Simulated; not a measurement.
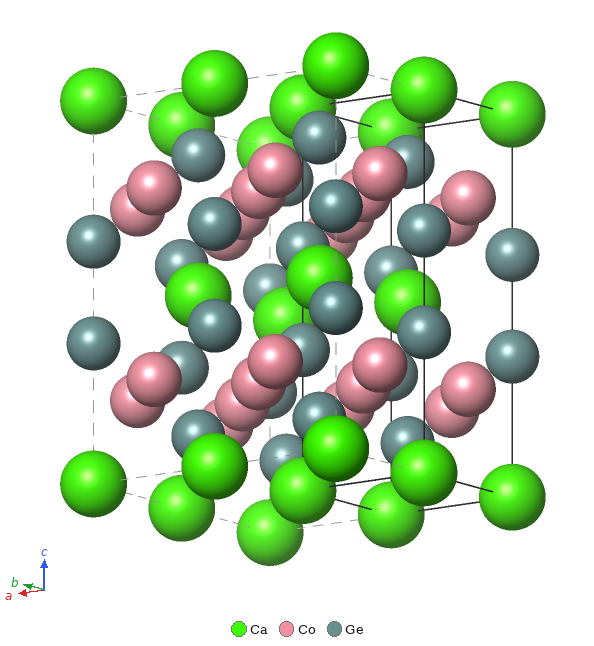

The image is a spheres-only drawing of a crystal, viewed from a general direction. One conventional unit cell is drawn solid; the view covers 2×2×1 cells.

- The structure is one of CaCo₂Ge₂.
- It takes space group I4/mmm (No. 139) on a body-centred tetragonal lattice.
- Among the common structure types it is ThCr₂Si₂ type.
- It has 10 atoms to the cell (2 Ca, 4 Co, 4 Ge).

The structure was taken from a structure listed in the Materials Project. Earlier steps of the study may have refined or changed the cell and positions. It was run through an electronic-structure code as a DFT input.

Cost: the PBE single point behind this (5 atoms in its input) needed 6.7 s of wall time on one thread (processor not recorded). The program was a development build.
